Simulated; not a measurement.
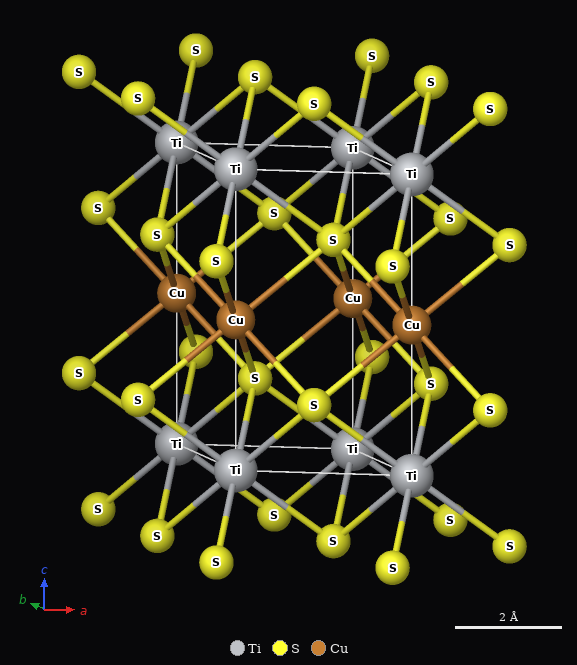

Crystal structure, ball-and-stick style, seen slightly off an axis. The frame is the conventional unit cell; atoms at its boundary are shown with their periodic copies. Atoms just outside the outline that bond to atoms inside are added.

Cell: a = 3.41 Å, b = 3.41 Å, c = 5.81 Å, α = 90.00°, β = 90.00°, γ = 120.00°.

The composition is TiCuS2.

State the space group and its number.

Answer. P-3m1 (No. 164), with Ti on 1a, S on 2d and Cu on 1b.

To which atoms is each Cu bonded?

Answer. Six S in an octahedral arrangement at about 2.4 Å. Some metal-metal contacts may not be counted.

What is the topology of the bonding, in broad terms?

Answer. The bonds build a three-dimensional framework.

Source of the structure: a structure based on an entry of the Crystallography Open Database. What is shown is the relaxed result from DFT PBE+D3(BJ), scalar-relativistic, plane waves, PAW.

Run time: the PBE+D3(BJ) cell relaxation behind this (4 atoms in its input) took 7.2 s (wall time) on 2 threads of Intel Xeon 6975P-C (Granite Rapids), with a peak memory of 0.53 GiB. The host was shared with other jobs. The program was a development build.
